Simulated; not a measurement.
# Field-gradient calculation, with input and output: TaN

TaN (4 atoms in the cell), computed with DFT, PBEsol, PAW with the program's default frozen-core files, scalar-relativistic, no spin polarisation.

The structure derives from an entry of the Crystallography Open Database. It belongs to a series of runs on one base structure; here: zz strain of -2 %, PAW files.

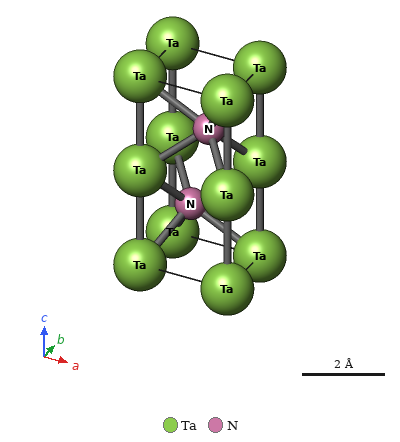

*The input geometry (ball-and-stick view of the cell of the calculation, seen slightly off an axis). An atom can appear more than once, as a periodic image.*

Near neighbours in the periodic cell (some may lie outside the picture): Ta has 6 N at 2.13 Å and 2 Ta at 2.41 Å; N has 6 Ta at 2.13 Å.

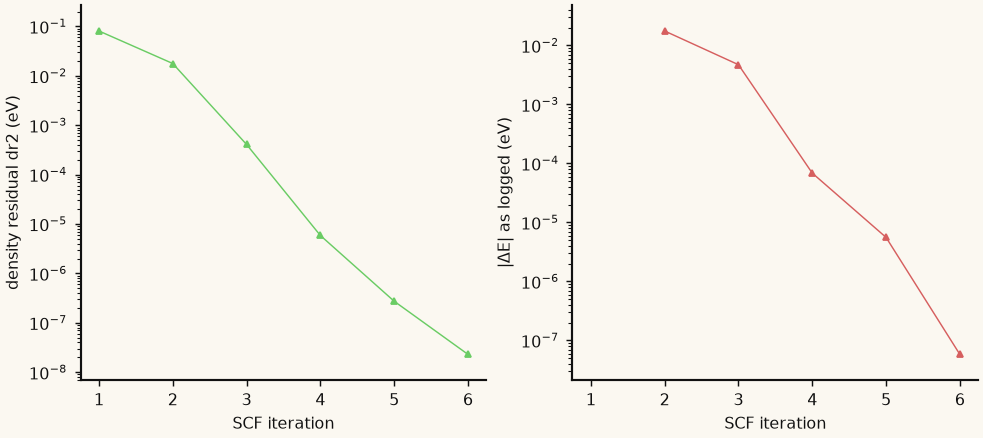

*Convergence of the self-consistent field: density residual dr2 and size of the energy change against the SCF iteration.*

The residual falls at every step.

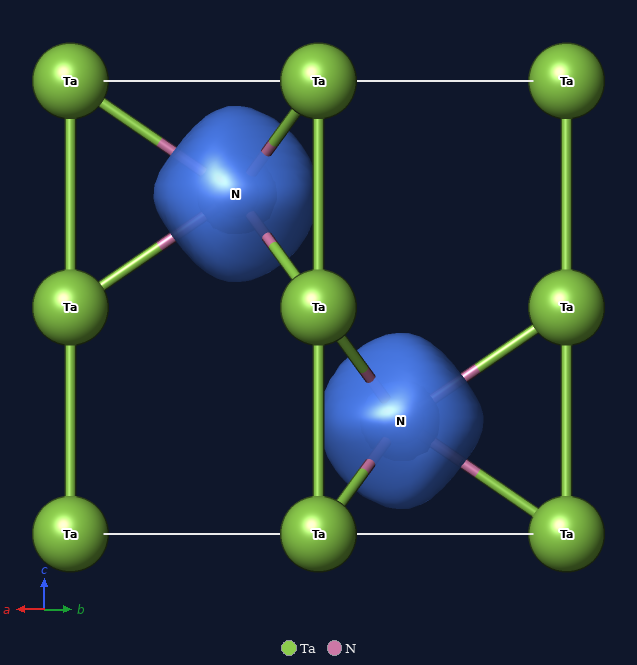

*Isosurface of the ELF at 0.65 (blue), seen along [110]. Core shells and regions of very low density are left out. Sticks mark near contacts. The outline is the cell set on symmetry axes.*

Along the contacts the grid gives the following. Ta–N (2.13 Å): the ELF is about 0.20 at the midpoint; no shared pair; the contact is polar. Ta–Ta (2.41 Å): the ELF is about 0.30 at the midpoint (no shared electron pair). The plotted fields are those of the smooth pseudo-waves, so they aren't physical inside the PAW spheres.

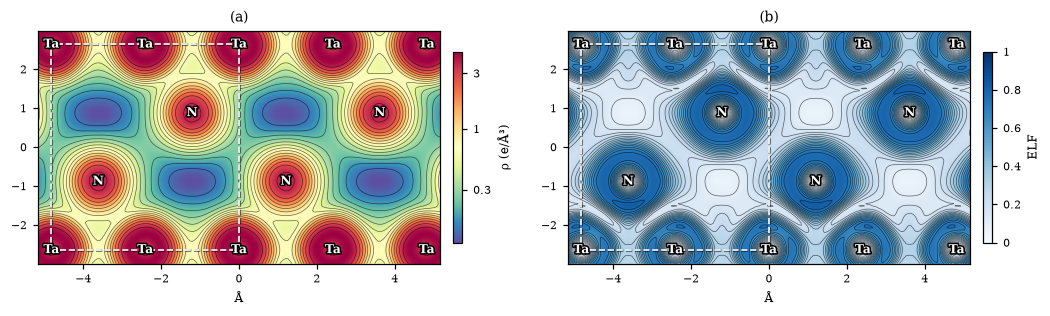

*(a) valence electron density; (b) ELF on the (110) plane of the conventional cell.*

The section cuts through Ta and N sites. Ta–N (2.13 Å): ρ at the midpoint is about 0.65 e/Å³; the ELF is about 0.20 at the midpoint (no shared pair; the contact is polar). Ta–Ta (2.41 Å): the density is about 0.66 e/Å³ at the midpoint; the ELF is about 0.30 at the midpoint; no shared electron pair. Away from the nuclei the density in this plane falls to 0.11 e/Å³ at its lowest. The strong features right at Ta lie inside the PAW spheres (semicore, d or f shells) and say nothing about bonding.

The input and output of the run follow.

Input file:
```yaml
crystal:
  lattice:
    - [3.0480019786, 0.0, 0.0]
    - [-1.5240009893, 2.6396471442, 0.0]
    - [0.0, 0.0, 4.81964]
  atoms:
    - { symbol: Ta, position: [0.0, 0.0, 0.0] }
    - { symbol: Ta, position: [0.0, 0.0, 0.5] }
    - { symbol: "N", position: [0.3333333333, 0.6666666667, 0.25] }
    - { symbol: "N", position: [0.6666666667, 0.3333333333, 0.75] }
kpoints:
  mp_grid: { grid: [9, 9, 5] }
scf:
  occupations: { method: fermi_dirac, width: 0.01 }
hamiltonian:
  xc: pbesol
  pseudopotentials: { kind: paw }
output:
  forces: true
  stress: true
  eigenvalues: true
  efg: { contact_densities: true }
  write_density: true
  write_potential: true
  elf: true
  volumetric_format: npy
```

Launched with:
```bash
dft run input.yaml --threads 1 --pin off --max-ram 6144MiB --backend cpu --events-out ev --progress --plain --runs-dir out
```

What the program printed:
```
Ta: output.efg is read without spin–orbit coupling, which moves field gradients at and beside such atoms by some per cent and up to a factor of two; PAW files take it under magnetization.noncollinear and magnetization.spin_orbit
Engine: dft, aarch64-unknown-linux-gnu
Pseudopotentials: kind: paw
Pseudopotential: Ta, paw, valence charge 13, recommended cutoff 420 eV (normal), Ta.paw
Pseudopotential: N, paw, valence charge 5, recommended cutoff 420 eV (normal), N.paw
Functional definition: PBEsol
  exchange = pbesol_x
  correlation = pbesol_c
Crystal: 4 atoms, lattice volume = 38.777 Å³
Basis set: ecut = 420 eV, 749 PW (Γ), exchange–correlation on 48×48×72 points (8 copies of the dense FFT grid, shifted against one another)
Bands: 22, of which v1, the nominal top of the filled ones, is band 18 counted from 1 (17 counted from 0)
Symmetry: 24 space group operations
Space group: P63/mmc (ITA 194), of the structure as read, at distance tolerance 3.4e-5 Å
k-points: 36 of 405
Non-local potential: Ta, projectors of the file, l = 0: 3, l = 1: 2, l = 2: 2, l = 3: 1
Non-local potential: N, projectors of the file, l = 0: 2, l = 1: 2, l = 2: 1
PAW form: soft (Blöchl's): semilocal exchange-correlation on the pseudo side does not see the compensation charge
PAW frozen core: Ta, regenerated for the run's functional, and the local potential with it (the file was generated under x = pbe(κ = 0.804, μ = 0.2195149727645171), c = pbe(β = 0.06672455060314922))
PAW frozen core: N, regenerated for the run's functional, and the local potential with it (the file was generated under x = pbe(κ = 0.804, μ = 0.2195149727645171), c = pbe(β = 0.06672455060314922))
PAW one-centre angular grid: Ta, 590 points (default); XC on 64 Gauss nodes
PAW one-centre angular grid: N, 110 points (default); XC on 64 Gauss nodes
Initial density: superposition of atomic densities (neutral atoms: chi_scale 0, normalization atom), corrected by the library's trained network
Initial wavefunctions: pseudopotential atomic-orbital guess
Functional: x = pbesol(κ = 0.804, μ = 0.12345679012345678), c = pbesol(β = 0.046)
SCF iter   1: F=—  HF=-20371.478287 eV  |F-HF|=—  |Δ(HF+E_count)|=         —  Δρ=2.00e-2  dr2=8.11e-2  ethr=1.77e-3  ⟨swp⟩=5.9  Hψ=3777  notcnv=0
preconditioner: auto → Kerker (q_TF=auto, 2.695 Å⁻¹)  [metal: Δε(μ)=0.006 eV  Ē_g=10.070 eV  σ=0.010 eV  W_gap=0.14  n_scr=10 (ndim 8)  ℏωp=26.7 eV  f_vac=0.000  D(μ)=8.27/eV (n_scr^D=146)]
SCF iter   2: F=—  HF=-20371.460638 eV  |F-HF|=—  |Δ(HF+E_count)|=   1.76e-2  Δρ=1.00e-2  dr2=1.78e-2  ethr=2.25e-4  ⟨swp⟩=2.0  Hψ=1187  notcnv=0  defer=1
SCF iter   3: F=—  HF=-20371.455923 eV  |F-HF|=—  |Δ(HF+E_count)|=   4.72e-3  Δρ=1.56e-3  dr2=4.09e-4  ethr=4.96e-5  ⟨swp⟩=2.0  Hψ=1169  notcnv=0  defer=6
SCF iter   4: F=—  HF=-20371.455854 eV  |F-HF|=—  |Δ(HF+E_count)|=   6.87e-5  Δρ=1.71e-4  dr2=5.88e-6  ethr=1.14e-6  ⟨swp⟩=2.1  Hψ=1173  notcnv=0  defer=6
SCF iter   5: F=—  HF=-20371.455860 eV  |F-HF|=—  |Δ(HF+E_count)|=   5.59e-6  Δρ=3.09e-5  dr2=2.74e-7  ethr=1.63e-8  ⟨swp⟩=2.5  Hψ=1274  notcnv=0  defer=6
SCF iter   6: F=-20371.455860 eV  HF=-20371.455860 eV  |F-HF|=5.39e-9  |Δ(HF+E_count)|=   5.81e-8  Δρ=7.75e-6  dr2=2.30e-8  ethr=2.78e-10  ⟨swp⟩=9.1  Hψ=5104  notcnv=0
SCF 1 converged in 6 iterations: F = -20371.455860 eV  dr2 = 2.30e-8
  greatest PAW one-centre occupation: 1.000 electrons in one spin orbital (limit 2), on the Ta atom at site 1 (counted from 0), in its partial waves of l = 0
SCF converged after 6 iterations
Free energy (F): -20371.455860 eV
Harris-Foulkes:  -20371.455860 eV  (|F-HF|=5.39e-9)
Internal energy: -20371.453330 eV  (E = F + TS)
E sigma→0 (E₀):  -20371.454595 eV
Entropy (-TS):   -0.002530 eV (-0.632 meV/atom)
Fermi energy:    23.261009 eV
--- Per-component energies (eV) ---
  E_band       = -22.058673
  E_kinetic    = 1024.352240
  E_local      = -1135.439795  (includes V_loc(G=0)·N_el)
  E_nonlocal   = 131.992270
  E_hartree    = 401.903140
  E_xc         = -562.387828
  E_vxc        = -571.864445  (∫ρ·V_xc dr)
  E_paw        = -16795.158073  (= ΣΔE_a)
  E_vpaw       = -274.907730  (= ΣTr[D̂ρ^β])
  E_aug_tail   = 0.000553  (compensation charges beyond the density's cutoff)
  E_ewald      = -3437.199327
  E_core_change = 0.483491  (= ΣΔE_core)
  E_smearing   = -0.002530  (= −TS)
  E_closure    = -0.000000  (closes the sum)
  Σ components = -20371.455860   (vs F -20371.455860, Δ=0.00e0)
--- Forces (eV/Å), atoms counted from 1 ---
  atom   1  Ta    -0.00000000     0.00000000    -0.00000000
  atom   2  Ta     0.00000000    -0.00000000    -0.00000000
  atom   3  N     -0.00000000    -0.00000000     0.00000000
  atom   4  N     -0.00000000     0.00000000     0.00000000
  max |Σ_I F_I| component: 1.11e-16 eV/Å
--- Stress (GPa, compression-positive) ---
       30.864273      -0.000000       0.000000
        0.000000      30.864273       0.000000
        0.000000       0.000000     124.652732
  P = ⅓ Tr σ = 62.1271 GPa (621.271 kbar)
--- PAW observables at the nuclei: V_zz in 10²¹ V/m², potentials from the cell's mean, atoms counted from 1 ---
  atom   1  Ta V_zz =   -19.168742   η = 0.0000   by run symmetry: allowed
            electrostatic potential = -14505.318258 V   contact ρ = 8144156.534325 e/Å³
  atom   2  Ta V_zz =   -19.168742   η = 0.0000   by run symmetry: allowed
            electrostatic potential = -14505.318258 V   contact ρ = 8144156.534325 e/Å³
  atom   3  N  V_zz =    +0.591643   η = 0.0000   by run symmetry: allowed
            electrostatic potential = -532.411750 V   contact ρ = 1403.676654 e/Å³
  atom   4  N  V_zz =    +0.591643   η = 0.0000   by run symmetry: allowed
            electrostatic potential = -532.411750 V   contact ρ = 1403.676654 e/Å³
--- Band table (eV; the first three rows and the last of 36) ---
  k-point 0: bands = ["-45.5379", "-45.1590", "-14.0860", "-11.9951", "-11.9951", "-11.5434", "-11.5434", "-10.5514", "4.2130", "7.7926", "13.0419", "15.0871", "15.0871", "17.8294", "19.5908", "19.5908", "19.7139", "21.1410", "21.1410", "22.6497", "22.6497", "26.2779"]
  k-point 1: bands = ["-45.5024", "-45.1959", "-13.8008", "-11.9540", "-11.9540", "-11.5887", "-11.5887", "-10.9595", "4.5126", "7.3056", "13.6848", "15.3582", "15.3582", "17.8473", "18.7087", "18.7087", "19.9111", "21.5087", "21.5087", "23.5057", "23.5057", "26.9362"]
  k-point 2: bands = ["-45.4089", "-45.2919", "-13.0131", "-11.9386", "-11.8444", "-11.8444", "-11.7049", "-11.7049", "5.2843", "6.3007", "15.1232", "16.1340", "16.1340", "16.7316", "17.3141", "17.3141", "21.9550", "22.5437", "22.5437", "23.7937", "23.7937", "25.1233"]
  k-point 35: bands = ["-45.3484", "-45.2335", "-12.7788", "-12.4599", "-12.4599", "-12.2664", "-12.2664", "-11.7543", "6.6102", "6.6102", "14.7613", "14.7613", "16.3582", "16.3582", "16.4585", "17.8253", "22.9273", "22.9273", "23.3411", "25.7581", "25.7581", "25.9295"]
```

File rho_z.tsv:
```
# z_ang	rho[e/angstrom^3]
# format = dft-planar-average/11
# lattice	3.048001979	0.000000000	0.000000000
# lattice	-1.524000989	2.639647144	0.000000000
# lattice	0.000000000	0.000000000	4.819640000
# sites	4
# site	73	0.000000000	0.000000000	0.000000000
# site	73	0.000000000	0.000000000	2.409820000
# site	7	0.000000000	1.759764763	1.204910000
# site	7	1.524000989	0.879882381	3.614730000
0.000000	1.207213e0
0.133879	1.188776e0
0.267758	1.125311e0
0.401637	1.013522e0
0.535516	8.815788e-1
0.669394	7.822812e-1
0.803273	7.516691e-1
0.937152	7.777364e-1
1.071031	8.155539e-1
1.204910	8.308081e-1
1.338789	8.155539e-1
1.472668	7.777364e-1
1.606547	7.516691e-1
1.740426	7.822812e-1
1.874304	8.815788e-1
2.008183	1.013522e0
2.142062	1.125311e0
2.275941	1.188776e0
2.409820	1.207213e0
2.543699	1.188776e0
2.677578	1.125311e0
2.811457	1.013522e0
2.945336	8.815788e-1
3.079214	7.822812e-1
3.213093	7.516691e-1
3.346972	7.777364e-1
3.480851	8.155539e-1
3.614730	8.308081e-1
3.748609	8.155539e-1
3.882488	7.777364e-1
4.016367	7.516691e-1
4.150246	7.822812e-1
4.284124	8.815788e-1
4.418003	1.013522e0
4.551882	1.125311e0
4.685761	1.188776e0
```

File v_z.tsv:
```
# z_ang	v_es[eV]	v_tot[eV]
# format = dft-planar-average/11
# xc	pbesol
# density_cutoff_ev	1680
# datasets	Ta=:simpson_from_first_knot:soft:shift=-1016877	N=:simpson_from_first_knot:soft:shift=-194789
# lattice	3.048001979	0.000000000	0.000000000
# lattice	-1.524000989	2.639647144	0.000000000
# lattice	0.000000000	0.000000000	4.819640000
# sites	4
# site	73	0.000000000	0.000000000	0.000000000
# site	73	0.000000000	0.000000000	2.409820000
# site	7	0.000000000	1.759764763	1.204910000
# site	7	1.524000989	0.879882381	3.614730000
0.000000	2.421636e0	-1.282821e1
0.133879	3.064861e0	-1.209341e1
0.267758	4.829849e0	-1.006346e1
0.401637	7.330458e0	-7.173660e0
0.535516	9.718105e0	-4.371226e0
0.669394	1.121628e1	-2.526305e0
0.803273	1.181587e1	-1.710866e0
0.937152	1.186704e1	-1.590059e0
1.071031	1.171757e1	-1.767330e0
1.204910	1.161828e1	-1.895958e0
1.338789	1.171757e1	-1.767330e0
1.472668	1.186704e1	-1.590059e0
1.606547	1.181587e1	-1.710866e0
1.740426	1.121628e1	-2.526305e0
1.874304	9.718105e0	-4.371226e0
2.008183	7.330458e0	-7.173660e0
2.142062	4.829849e0	-1.006346e1
2.275941	3.064861e0	-1.209341e1
2.409820	2.421636e0	-1.282821e1
2.543699	3.064861e0	-1.209341e1
2.677578	4.829849e0	-1.006346e1
2.811457	7.330458e0	-7.173660e0
2.945336	9.718105e0	-4.371226e0
3.079214	1.121628e1	-2.526305e0
3.213093	1.181587e1	-1.710866e0
3.346972	1.186704e1	-1.590059e0
3.480851	1.171757e1	-1.767330e0
3.614730	1.161828e1	-1.895958e0
3.748609	1.171757e1	-1.767330e0
3.882488	1.186704e1	-1.590059e0
4.016367	1.181587e1	-1.710866e0
4.150246	1.121628e1	-2.526305e0
4.284124	9.718105e0	-4.371226e0
4.418003	7.330458e0	-7.173660e0
4.551882	4.829849e0	-1.006346e1
4.685761	3.064861e0	-1.209341e1
```

Summary:

```csv
quantity,value
outcome,converged
space group (tolerance 0.01 Å),P6₃/mmc (194)
electrons treated,36
free energy,−20371.4559 eV
Fermi energy,23.261 eV
pressure,62.13 GPa
field gradient V_zz (10²¹ V/m²),"Ta −19.17, Ta −19.17, N 0.59, N 0.59"
largest force (length of the vector),under 0.001 eV/Å
hardware,"1 thread of Arm Neoverse N1, 24 GiB of memory available, shared host"
wall time,6.6 s
peak memory,0.38 GiB
```

Notes:

Warnings of the run: the field gradients leave out spin–orbit coupling. Spin–orbit coupling is left out, which matters for Ta.
